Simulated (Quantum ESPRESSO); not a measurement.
## MoTe2: relaxation of cell and atoms (part 2 of 2)

The same run, continued: MoTe2 (6 atoms in the cell); Kohn-Sham DFT of a periodic cell, PBE with D3(BJ), PseudoDojo 0.4.1 SR PBE standard (Quantum ESPRESSO 7.5); cutoff 1088.45 eV, 2×3×1 k-mesh, fermi-dirac of 0.05 eV. The structure derives from a Materials Project entry. The run did not end well.

Geometry of the input (Å; fractional positions):
```
6.3616  0.0000  0.0000
0.0000  3.4804  0.0000
-0.0857  0.0000  36.1759
Te 0.4293  0.7500  0.5407
Te 0.5707  0.2500  0.4593
Te 0.9208  0.2500  0.5565
Te 0.0792  0.7500  0.4435
Mo 0.1813  0.2500  0.4975
Mo 0.8187  0.7500  0.5025
```

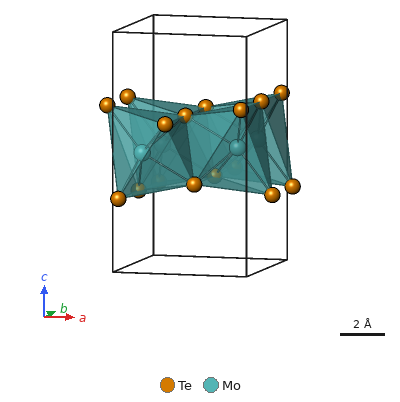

Figure 1. The structure as given in the input (polyhedral view of the 1 × 2 repeat of the cell, with the vacuum cut short, seen slightly off an axis; polyhedra are completed across the faces of the cell).

## The program's output, continued
```
   -61.9995 -61.9728 -38.1996 -38.1966 -38.1845 -38.1843 -38.1730 -38.1705
   -38.1163 -38.1100 -38.1050 -38.1028 -38.0038 -38.0021 -37.9860 -37.9850
   -37.9378 -37.9330 -37.8809 -37.8765 -37.8641 -37.8607 -36.2675 -36.2409
   -36.1663 -36.1111 -35.9596 -35.8785 -12.4099 -12.3927 -12.2388 -11.6861
    -6.1879  -5.7792  -5.7636  -5.2036  -4.7325  -4.6571  -4.2295  -3.8716
    -3.1658  -3.0916  -3.0331  -2.5221  -2.0925  -2.0334  -0.4531   0.0689
     0.2538   0.7413   1.0070   1.3123   1.7505   2.1277   4.0785   4.2180
     4.6273   4.8957   4.9895   5.0904

     the Fermi energy is    -0.9542 ev

!    total energy              =   -1120.27429415 Ry
     estimated scf accuracy    <          7.0E-11 Ry
     smearing contrib. (-TS)   =      -0.00009511 Ry
     internal energy E=F+TS    =   -1120.27419904 Ry

     The total energy is F=E-TS. E is the sum of the following terms:
     one-electron contribution =  -11856.77658851 Ry
     hartree contribution      =    5921.54611298 Ry
     xc contribution           =    -238.51494299 Ry
     ewald contribution        =    5053.64457864 Ry
     DFT-D3 Dispersion         =      -0.17335916 Ry

     convergence has been achieved in   7 iterations

     Forces acting on atoms (cartesian axes, Ry/au):

     atom    1 type  1   force =     0.00166331    0.00000000   -0.00060540
     atom    2 type  1   force =    -0.00166331    0.00000000    0.00060540
     atom    3 type  1   force =     0.00006215    0.00000000    0.00109378
     atom    4 type  1   force =    -0.00006215    0.00000000   -0.00109378
     atom    5 type  2   force =    -0.00186362    0.00000000   -0.00003075
     atom    6 type  2   force =     0.00186362    0.00000000    0.00003075

     Total force =     0.003952     Total SCF correction =     0.000053

     Computing stress (Cartesian axis) and pressure

          total   stress  (Ry/bohr**3)                   (kbar)     P=        0.30
   0.00000379   0.00000000   0.00000203            0.56        0.00        0.30
   0.00000000   0.00000168   0.00000000            0.00        0.25        0.00
   0.00000203   0.00000000   0.00000065            0.30        0.00        0.10

     Energy error            =      4.7E-05 Ry
     Gradient error          =      1.9E-03 Ry/Bohr
     Cell gradient error     =      5.6E-01 kbar

     number of scf cycles    =  16
     number of bfgs steps    =  15

     enthalpy           old  =   -1120.2742475207 Ry
     enthalpy           new  =   -1120.2742941471 Ry

     CASE: enthalpy          _new < enthalpy          _old

     new trust radius        =       0.0115071420 bohr
     new conv_thr            =            5.6E-11 Ry

     new unit-cell volume =   5229.00424 a.u.^3 (   774.85848 Ang^3 )
     density =      1.50504 g/cm^3

CELL_PARAMETERS (alat= 12.02169876)
   1.009715275   0.000000000   0.003309212
   0.000000000   0.522817982   0.000000000
   0.004919148   0.000000000   5.701291611

ATOMIC_POSITIONS (alat)
Te               0.4399809980        0.3921134867        3.0879490456
Te               0.5746534250        0.1307044955        2.6166517768
Te               0.9375633386        0.1307044955        3.1808519846
Te               0.0770710844        0.3921134867        2.5237488379
Mo               0.1900128311        0.1307044955        2.8379174974
Mo               0.8246215920        0.3921134867        2.8666833250

     NEW-OLD atomic charge density approx. for the potential
     New effective cutoffs (rho, wfc):  347.92   87.54

     negative rho (up, down):  6.066E-06 0.000E+00

     Self-consistent Calculation

     iteration #  1     ecut=    80.00 Ry     beta= 0.50
     Davidson diagonalization with overlap
     ethr =  1.00E-06,  avg # of iterations =  4.0

     Threshold (ethr) on eigenvalues was too large:
     Diagonalizing with lowered threshold

     Davidson diagonalization with overlap
     ethr =  5.30E-09,  avg # of iterations =  4.0

     negative rho (up, down):  2.901E-06 0.000E+00

     total energy              =   -1120.27431961 Ry
     estimated scf accuracy    <       0.00000513 Ry

     iteration #  2     ecut=    80.00 Ry     beta= 0.50
     Davidson diagonalization with overlap
     ethr =  5.58E-09,  avg # of iterations =  3.0

     negative rho (up, down):  2.529E-06 0.000E+00

     total energy              =   -1120.27431754 Ry
     estimated scf accuracy    <       0.00004420 Ry

     iteration #  3     ecut=    80.00 Ry     beta= 0.50
     Davidson diagonalization with overlap
     ethr =  5.58E-09,  avg # of iterations =  2.0

     negative rho (up, down):  9.759E-07 0.000E+00

     total energy              =   -1120.27432213 Ry
     estimated scf accuracy    <       0.00000015 Ry

     iteration #  4     ecut=    80.00 Ry     beta= 0.50
     Davidson diagonalization with overlap
     ethr =  1.67E-10,  avg # of iterations =  3.2

     negative rho (up, down):  2.827E-07 0.000E+00

     total energy              =   -1120.27432215 Ry
     estimated scf accuracy    <       0.00000003 Ry

     iteration #  5     ecut=    80.00 Ry     beta= 0.50
     Davidson diagonalization with overlap
     ethr =  3.03E-11,  avg # of iterations =  2.0

     negative rho (up, down):  8.676E-08 0.000E+00

     total energy              =   -1120.27432215 Ry
     estimated scf accuracy    <          5.3E-09 Ry

     iteration #  6     ecut=    80.00 Ry     beta= 0.50
     Davidson diagonalization with overlap
     ethr =  5.75E-12,  avg # of iterations =  2.0

     total energy              =   -1120.27432215 Ry
     estimated scf accuracy    <          3.7E-10 Ry

     iteration #  7     ecut=    80.00 Ry     beta= 0.50
     Davidson diagonalization with overlap
     ethr =  4.06E-13,  avg # of iterations =  2.0

     End of self-consistent calculation

          k = 0.0000 0.0000 0.0000 ( 65449 PWs)   bands (ev):

   -62.0235 -61.9701 -38.2195 -38.2152 -38.1843 -38.1839 -38.1643 -38.1601
   -38.1215 -38.1082 -38.1066 -38.1040 -38.0167 -38.0143 -37.9934 -37.9917
   -37.9332 -37.9236 -37.8856 -37.8772 -37.8704 -37.8646 -36.2987 -36.2321
   -36.0897 -36.0561 -35.9586 -35.8587 -14.1703 -13.2576 -12.4650 -12.2385
    -6.9163  -6.2003  -5.9569  -5.0737  -4.1149  -3.2879  -3.0544  -3.0108
    -2.9114  -2.6284  -2.2797  -1.5412  -1.2805  -0.7004  -0.3511   0.2860
     0.5204   0.9768   1.5275   1.9939   2.6018   2.6438   2.7081   2.9854
     3.4287   3.6520   3.7883   3.9036

          k = 0.0000 0.6376 0.0000 ( 65219 PWs)   bands (ev):

   -62.0026 -61.9759 -38.2002 -38.1978 -38.1856 -38.1853 -38.1739 -38.1716
   -38.1174 -38.1110 -38.1055 -38.1041 -38.0053 -38.0042 -37.9878 -37.9868
   -37.9395 -37.9349 -37.8834 -37.8786 -37.8660 -37.8628 -36.2697 -36.2344
   -36.1702 -36.1110 -35.9729 -35.8811 -12.8703 -12.3926 -11.8361 -11.4661
    -5.9553  -5.9284  -5.8242  -4.8880  -4.8772  -4.5118  -4.3309  -4.2500
    -3.8791  -3.0056  -2.8895  -2.7800  -2.2304  -1.7468  -0.4421  -0.0585
     0.1831   0.7728   1.1229   1.1283   2.0887   2.2460   3.8788   4.0033
     4.4554   4.8219   4.9204   5.1435

          k =-0.4952 0.0000 0.0004 ( 65326 PWs)   bands (ev):

   -62.0233 -61.9703 -38.2195 -38.2152 -38.1840 -38.1839 -38.1642 -38.1601
   -38.1215 -38.1082 -38.1067 -38.1041 -38.0168 -38.0145 -37.9937 -37.9917
   -37.9332 -37.9236 -37.8871 -37.8776 -37.8705 -37.8642 -36.2797 -36.2318
   -36.0881 -36.0573 -35.9602 -35.8757 -13.5470 -13.4320 -13.0060 -12.4934
    -6.0770  -5.7563  -5.7230  -4.6363  -4.2550  -3.5933  -3.4718  -2.9201
    -2.7190  -2.6692  -2.6330  -2.1213  -1.4925  -1.2634  -1.2625   0.2849
     0.5432   0.7410   1.7057   1.9721   2.4311   2.8395   3.2936   3.6243
     3.6477   3.9771   4.3357   4.3430

          k =-0.4952 0.6376 0.0004 ( 65322 PWs)   bands (ev):

   -62.0026 -61.9760 -38.2006 -38.1976 -38.1856 -38.1854 -38.1740 -38.1716
   -38.1173 -38.1110 -38.1061 -38.1039 -38.0054 -38.0038 -37.9879 -37.9868
   -37.9397 -37.9348 -37.8828 -37.8783 -37.8660 -37.8626 -36.2700 -36.2430
   -36.1687 -36.1136 -35.9626 -35.8819 -12.4082 -12.3933 -12.2376 -11.6836
    -6.1857  -5.7734  -5.7609  -5.2009  -4.7327  -4.6575  -4.2301  -3.8718
    -3.1644  -3.0938  -3.0365  -2.5220  -2.0937  -2.0334  -0.4581   0.0663
     0.2474   0.7361   1.0014   1.3029   1.7430   2.1204   4.0764   4.2125
     4.6229   4.8927   4.9845   5.0851

     the Fermi energy is    -0.9573 ev

!    total energy              =   -1120.27432215 Ry
     estimated scf accuracy    <          3.6E-11 Ry
     smearing contrib. (-TS)   =      -0.00009935 Ry
     internal energy E=F+TS    =   -1120.27422280 Ry

     The total energy is F=E-TS. E is the sum of the following terms:
     one-electron contribution =  -11850.27102124 Ry
     hartree contribution      =    5918.28683866 Ry
     xc contribution           =    -238.51008515 Ry
     ewald contribution        =    5050.39327784 Ry
     DFT-D3 Dispersion         =      -0.17323291 Ry

     convergence has been achieved in   7 iterations

     Forces acting on atoms (cartesian axes, Ry/au):

     atom    1 type  1   force =     0.00070376    0.00000000   -0.00084004
     atom    2 type  1   force =    -0.00070376    0.00000000    0.00084004
     atom    3 type  1   force =     0.00017578    0.00000000    0.00011134
     atom    4 type  1   force =    -0.00017578    0.00000000   -0.00011134
     atom    5 type  2   force =    -0.00192328    0.00000000    0.00009945
     atom    6 type  2   force =     0.00192328    0.00000000   -0.00009945

     Total force =     0.003147     Total SCF correction =     0.000021

     Computing stress (Cartesian axis) and pressure

          total   stress  (Ry/bohr**3)                   (kbar)     P=        0.09
   0.00000166   0.00000000   0.00000115            0.24        0.00        0.17
   0.00000000   0.00000121   0.00000000            0.00        0.18        0.00
   0.00000115   0.00000000  -0.00000110            0.17        0.00       -0.16

     Energy error            =      2.8E-05 Ry
     Gradient error          =      1.9E-03 Ry/Bohr
     Cell gradient error     =      2.4E-01 kbar

     number of scf cycles    =  17
     number of bfgs steps    =  16

     enthalpy           old  =   -1120.2742941471 Ry
     enthalpy           new  =   -1120.2743221522 Ry

     CASE: enthalpy          _new < enthalpy          _old

     new trust radius        =       0.0070667045 bohr
     new conv_thr            =            3.4E-11 Ry

     new unit-cell volume =   5232.26837 a.u.^3 (   775.34218 Ang^3 )
     density =      1.50411 g/cm^3

CELL_PARAMETERS (alat= 12.02169876)
   1.010199582   0.000000000   0.003406770
   0.000000000   0.522897194   0.000000000
   0.005462186   0.000000000   5.701254069

ATOMIC_POSITIONS (alat)
Te               0.4407803016        0.3921728956        3.0878314645
Te               0.5748814660        0.1307242985        2.6168293752
Te               0.9383200257        0.1307242985        3.1810776555
Te               0.0773417419        0.3921728956        2.5235831842
Mo               0.1901747912        0.1307242985        2.8379307865
Mo               0.8254869765        0.3921728956        2.8667300532

     NEW-OLD atomic charge density approx. for the potential
     New effective cutoffs (rho, wfc):  347.81   87.51

     negative rho (up, down):  5.133E-06 0.000E+00

     Self-consistent Calculation

     iteration #  1     ecut=    80.00 Ry     beta= 0.50
     Davidson diagonalization with overlap
     ethr =  1.00E-06,  avg # of iterations =  4.0

     Threshold (ethr) on eigenvalues was too large:
     Diagonalizing with lowered threshold

     Davidson diagonalization with overlap
     ethr =  4.08E-09,  avg # of iterations =  4.0

     negative rho (up, down):  2.453E-06 0.000E+00

     total energy              =   -1120.27433692 Ry
     estimated scf accuracy    <       0.00000301 Ry

     iteration #  2     ecut=    80.00 Ry     beta= 0.50
     Davidson diagonalization with overlap
```

## Outcome

```csv
quantity,value
outcome,stopped at the time limit
space group (tolerance 0.01 Å),P2₁/m (11)
wall time,40 min
peak memory,0.1 GiB
```

The run was cut off by its time limit, so the output is incomplete. Notes on the run: negative rho. Points of doubt noted for this run: coarse mesh.

Hardware: 2 MPI ranks of Arm Neoverse V1. The host was shared with other jobs.
